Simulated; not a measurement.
Run report: Li12Nb12CuO36 (charge +1), single-point calculation (part 2 of 3)

Li12Nb12CuO36 (defect cell, 61 atoms in the cell, total charge +1); DFT PBE, scalar-relativistic, plane waves, PAW, spin-polarised; cutoff 420 eV, 2×2×1 k-mesh, Gaussian smearing of 0.05 eV, collinear spins. The structure derives from a Materials Project entry.

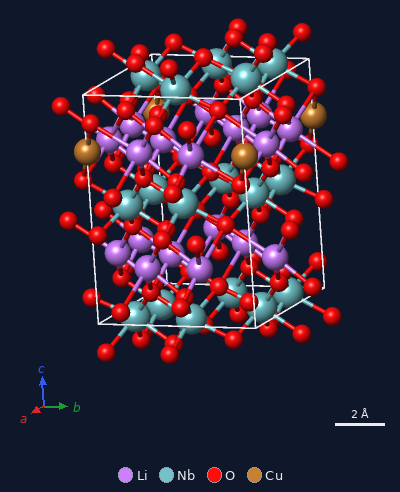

**Figure 1.** The input geometry (ball-and-stick view of the cell of the calculation, seen slightly off an axis; bonded neighbours outside the cell are drawn too). An atom can appear more than once, as a periodic image.

Output, continued
```
--- Forces (eV/Å), atoms counted from 1 ---
  atom   1  Li     0.00030281    -0.03009702     0.00017813
  atom   2  Li    -0.00245873    -0.01615256     0.00026886
  atom   3  Li    -0.02497411    -0.04221175    -0.00859020
  atom   4  Li    -0.02602872    -0.04856650     0.00162485
  atom   5  Li     0.02531852    -0.04293254     0.01101314
  atom   6  Li     0.02492130    -0.04348877    -0.00298358
  atom   7  Li    -0.00121359     0.03225459    -0.00016747
  atom   8  Li    -0.00160909     0.01685773    -0.00111071
  atom   9  Li    -0.02438298     0.04027422    -0.00727469
  atom  10  Li    -0.02888962     0.04880419     0.00062104
  atom  11  Li     0.02445866     0.04163542     0.01039204
  atom  12  Li     0.02734647     0.04441557    -0.00194343
  atom  13  Nb    -0.02276931     0.12381221    -0.01138294
  atom  14  Nb     0.01734216     0.13203028     0.00012099
  atom  15  Nb    -0.08718732    -0.22622363    -0.07431101
  atom  16  Nb    -0.16823825    -0.05164602    -0.04676863
  atom  17  Nb     0.19222091    -0.01781540     0.04018732
  atom  18  Nb     0.08897453    -0.20479678     0.07838684
  atom  19  Nb    -0.08006405    -0.11396836    -0.00581560
  atom  20  Nb     0.06671881    -0.12588430     0.01029132
  atom  21  Nb    -0.17627497     0.20599498    -0.11661903
  atom  22  Nb    -0.08433849     0.05222287    -0.02459757
  atom  23  Nb     0.09093150     0.02059626     0.02616532
  atom  24  Nb     0.16340012     0.18494887     0.12272305
  atom  25  O      0.07249889    -0.00647051     0.08822686
  atom  26  O      0.06920894     0.01276497     0.05851312
  atom  27  O      0.02105033     0.00261898     0.06378205
  atom  28  O      0.01124073    -0.00566004     0.07343168
  atom  29  O      0.02226169    -0.00616649     0.06966803
  atom  30  O      0.05885475     0.00225681     0.07509650
  atom  31  O     -0.02049861    -0.00409711    -0.06661365
  atom  32  O     -0.04527170     0.00229168    -0.07249698
  atom  33  O     -0.02510069     0.00605566    -0.06630346
  atom  34  O     -0.01112651    -0.00677412    -0.06932288
  atom  35  O     -0.07326980    -0.00198575    -0.08609768
  atom  36  O     -0.06551869     0.00945440    -0.05419065
  atom  37  O      0.01068312     0.07893877     0.06295646
  atom  38  O      0.05790292     0.09098144     0.07464773
  atom  39  O     -0.08904251     0.01372336     0.11916237
  atom  40  O     -0.17528553    -0.07933371     0.20794660
  atom  41  O     -0.19151191    -0.05095247     0.03335421
  atom  42  O     -0.11293169    -0.08378912     0.13466058
  atom  43  O      0.20544913    -0.05570309    -0.04203176
  atom  44  O      0.11847628    -0.09190870    -0.13645379
  atom  45  O      0.07882606     0.02060494    -0.11645947
  atom  46  O      0.16314214    -0.06522539    -0.19973975
  atom  47  O     -0.00413146     0.07178781    -0.06014362
  atom  48  O     -0.05220259     0.08434571    -0.06701487
  atom  49  O      0.19792291     0.07822706    -0.08567900
  atom  50  O      0.13628616     0.08268191    -0.09705701
  atom  51  O      0.06897703    -0.01302994    -0.16653159
  atom  52  O      0.16828319     0.05357979    -0.14566092
  atom  53  O      0.00809082    -0.06444512    -0.08880345
  atom  54  O     -0.05876382    -0.10007144    -0.05365558
  atom  55  O     -0.00632271    -0.06403647     0.08838009
  atom  56  O      0.06250525    -0.10417013     0.05506908
  atom  57  O     -0.08349774     0.00162234     0.16549910
  atom  58  O     -0.17915672     0.06341952     0.14498988
  atom  59  O     -0.19047272     0.07388122     0.07168000
  atom  60  O     -0.13410686     0.07444322     0.09105629
  atom  61  Cu    -0.00695453     0.00008166    -0.00426981
  max |Σ_I F_I| component: 5.20e-6 eV/Å
--- Band table (eV; the first three rows and the last of 8) ---
  k-point 0 ↑: bands = ["-103.3487", "-60.8838", "-60.7470", "-60.6649", "-48.8952", "-48.8927", "-48.8663", "-48.8637", "-48.8570", "-48.8545", ... 65 levels left out ..., "-10.7624", "-10.7487", "-10.7464", "-10.6814", "-10.6375", "-10.6153", "-10.5181", "-10.3691", "-10.3388", "-10.3275", "-10.3080", "-10.2237", "-10.2064", "-10.2016", "-10.1727", "-10.1587", "-10.1327", "-10.1250", "-10.1192", "-10.0466", "-9.9927", "-9.9619", "-9.8936", "-9.8840", "-9.8731", "1.0474", "1.2299", "1.2327", "1.2604",
      "1.2659", "1.3775", "1.3953", "1.4566", "1.5591", "1.5715", "1.5840", "1.5891", "1.6415", "1.6567", "1.6629", "1.6679", "1.6820", "1.7768", "1.8190", "1.8807", "1.9110", "1.9385", "1.9728", "1.9872", "2.0057", "2.0201", "2.0459", "2.0876", "2.1427", "2.2136", "2.3148", "2.3848", "2.3943", "2.5047", "2.5332", "2.5414", "2.5544", "2.6213", "2.6994", "2.7577", "2.8258", "2.8317", "2.9054", "2.9331",
      "2.9448", "3.0036", "3.0330", "3.0439", "3.0657", "3.2077", "3.2902", "3.3225", "3.3724", "3.4436", "3.4860", "3.5308", "3.5976", "3.6853", "3.7433", "3.7435", "3.8360", "3.8914", "3.9900", "4.0336", "4.1250", "4.1473", "4.1656", "4.2373", "4.2493", "4.2926", "4.2993", "4.3691", "4.3861", "4.4052", "4.4245", "4.4918", "4.4964", "4.5255", "4.5686", "4.5739", "4.6462", "4.6876", "4.6910", "4.7186",
      "4.7257", "4.7381", "4.7466", "4.8088", "4.8202", "4.8469", "4.8884", "4.9372", "4.9386", "4.9767", "4.9776", "4.9926", "5.0723", "5.0801", "5.1340", "5.1931", "5.1990", "5.2376", "5.3025", "5.3148", "5.3787", "5.4251", "5.4360", "5.5165", "6.5424", "6.8186", "6.8302", "6.8390", "7.3675", "9.0935", "9.0971", "9.1857", "9.1893", "9.3308", "9.3397", "9.4071", "9.4178", "9.4481", "9.4656", "9.4710",
      "9.5013", "9.5974", "9.6362", "9.6878", "9.7098", "9.8123", "9.8825", "9.8844", "9.9464", "10.0414", "10.0539", "10.1042", "10.1274", "10.1329", "10.1440", "10.1923", "10.2038", "10.2079", "10.2417", "10.3105", "10.4530", "10.5261", "10.5606", "10.6357", "10.6496", "11.4788", "12.3393", "12.3552", "12.5443", "12.5545", "12.7434", "12.9149", "13.0191", "13.0282", "13.0340", "13.1358", "13.2670", "13.3103", "13.3359", "13.3397",
      "13.3880", "13.4245", "13.5773", "13.6523", "13.9591", "14.0364", "14.0568", "14.1320", "14.2597", "14.2730", "14.2951"]
  k-point 1 ↑: bands = ["-103.3487", "-60.8838", "-60.7470", "-60.6649", "-48.8868", "-48.8854", "-48.8818", "-48.8773", "-48.8579", "-48.8572", ... 65 levels left out ..., "-10.7023", "-10.6860", "-10.6721", "-10.6559", "-10.6187", "-10.5974", "-10.5955", "-10.3927", "-10.3645", "-10.3138", "-10.3064", "-10.2654", "-10.2505", "-10.2085", "-10.1883", "-10.1771", "-10.1497", "-10.1370", "-10.0895", "-10.0042", "-9.9939", "-9.9026", "-9.8955", "-9.8904", "-9.8547", "1.0679", "1.2928", "1.3031", "1.3878",
      "1.3950", "1.4008", "1.4333", "1.4387", "1.4419", "1.4623", "1.5204", "1.5232", "1.5448", "1.5958", "1.6544", "1.6585", "1.6830", "1.7289", "1.7335", "1.8513", "1.8566", "1.8814", "1.9628", "1.9837", "2.0310", "2.0792", "2.0969", "2.1151", "2.1604", "2.1767", "2.2763", "2.2976", "2.3674", "2.3825", "2.4318", "2.4422", "2.6495", "2.6597", "2.6978", "2.7246", "2.7602", "2.8702", "2.8914", "2.9538",
      "3.1157", "3.1377", "3.1831", "3.2151", "3.2226", "3.2602", "3.3333", "3.3589", "3.4550", "3.5488", "3.5971", "3.6361", "3.6419", "3.6724", "3.7290", "3.7893", "3.8158", "3.8455", "3.9132", "3.9577", "4.0084", "4.0538", "4.0660", "4.1195", "4.1496", "4.2533", "4.2935", "4.3222", "4.3389", "4.3824", "4.4441", "4.4520", "4.5491", "4.5597", "4.5622", "4.6085", "4.6590", "4.6800", "4.6934", "4.6977",
      "4.7002", "4.8045", "4.8418", "4.8843", "4.8926", "4.9099", "4.9335", "4.9497", "4.9628", "4.9865", "4.9963", "5.0239", "5.0620", "5.0685", "5.0969", "5.1077", "5.1411", "5.1944", "5.2382", "5.2504", "5.2882", "5.3659", "5.4829", "5.5111", "6.5406", "6.8098", "6.8257", "6.8339", "7.4007", "9.0829", "9.1835", "9.2429", "9.2819", "9.3209", "9.3586", "9.3775", "9.3935", "9.4388", "9.4465", "9.4881",
      "9.5232", "9.5348", "9.5562", "9.5649", "9.6258", "9.6884", "9.7536", "9.8741", "9.9174", "9.9773", "9.9993", "10.0469", "10.0654", "10.1606", "10.1810", "10.2208", "10.2414", "10.4210", "10.4607", "10.5001", "10.5669", "10.5762", "10.5927", "10.6215", "10.6443", "11.7755", "12.4207", "12.4711", "12.6390", "12.6497", "12.7306", "12.7551", "12.8040", "12.8588", "13.0804", "13.1508", "13.1794", "13.2181", "13.2913", "13.3309",
      "13.3984", "13.4311", "13.6207", "13.6635", "13.7148", "13.8938", "13.9018", "13.9968", "14.1248", "14.1963", "14.2292"]
  k-point 2 ↑: bands = ["-103.3487", "-60.8838", "-60.7470", "-60.6649", "-48.8884", "-48.8838", "-48.8799", "-48.8792", "-48.8600", "-48.8555", ... 65 levels left out ..., "-10.7021", "-10.6845", "-10.6725", "-10.6571", "-10.6190", "-10.5971", "-10.5943", "-10.3927", "-10.3643", "-10.3151", "-10.3048", "-10.2657", "-10.2503", "-10.2084", "-10.1884", "-10.1761", "-10.1494", "-10.1367", "-10.0905", "-10.0044", "-9.9938", "-9.9026", "-9.8954", "-9.8915", "-9.8539", "1.0674", "1.2921", "1.3025", "1.3893",
      "1.3920", "1.4008", "1.4351", "1.4403", "1.4409", "1.4650", "1.5225", "1.5251", "1.5445", "1.5971", "1.6560", "1.6595", "1.6807", "1.7260", "1.7287", "1.8518", "1.8563", "1.8826", "1.9628", "1.9852", "2.0309", "2.0788", "2.0954", "2.1130", "2.1624", "2.1772", "2.2757", "2.2995", "2.3663", "2.3816", "2.4314", "2.4424", "2.6482", "2.6613", "2.6956", "2.7243", "2.7581", "2.8701", "2.8948", "2.9534",
      "3.1193", "3.1355", "3.1828", "3.2139", "3.2277", "3.2603", "3.3325", "3.3585", "3.4559", "3.5441", "3.5965", "3.6340", "3.6411", "3.6721", "3.7254", "3.7924", "3.8140", "3.8469", "3.9114", "3.9600", "4.0108", "4.0557", "4.0633", "4.1175", "4.1507", "4.2527", "4.2935", "4.3233", "4.3412", "4.3813", "4.4470", "4.4543", "4.5475", "4.5605", "4.5665", "4.6075", "4.6606", "4.6801", "4.6927", "4.6995",
      "4.7006", "4.8043", "4.8396", "4.8870", "4.8922", "4.9104", "4.9304", "4.9506", "4.9606", "4.9863", "4.9954", "5.0231", "5.0608", "5.0697", "5.0973", "5.1071", "5.1428", "5.1951", "5.2393", "5.2458", "5.2865", "5.3657", "5.4833", "5.5127", "6.5406", "6.8101", "6.8253", "6.8339", "7.4007", "9.0789", "9.1789", "9.2456", "9.2829", "9.3218", "9.3561", "9.3800", "9.3944", "9.4398", "9.4470", "9.4887",
      "9.5245", "9.5337", "9.5514", "9.5704", "9.6256", "9.6880", "9.7501", "9.8742", "9.9181", "9.9800", "9.9992", "10.0491", "10.0710", "10.1610", "10.1793", "10.2171", "10.2375", "10.4214", "10.4596", "10.5009", "10.5715", "10.5741", "10.5928", "10.6219", "10.6437", "11.7748", "12.4227", "12.4671", "12.6399", "12.6486", "12.7319", "12.7599", "12.8002", "12.8595", "13.0778", "13.1534", "13.1801", "13.2167", "13.2883", "13.3305",
      "13.3997", "13.4331", "13.6229", "13.6597", "13.7107", "13.8946", "13.9021", "13.9957", "14.1261", "14.1914", "14.2320"]
```

The run behind this (61 atoms in its input) took 3.2 min of wall time on 8 threads of Arm Neoverse N1, with a peak memory of 6.1 GiB. Command: `dft run input.yaml --threads 8 --pin off --max-ram 16384MiB --backend cpu --events-out ev --progress --plain --runs-dir out`. The host was shared with other jobs. The program was a development build.
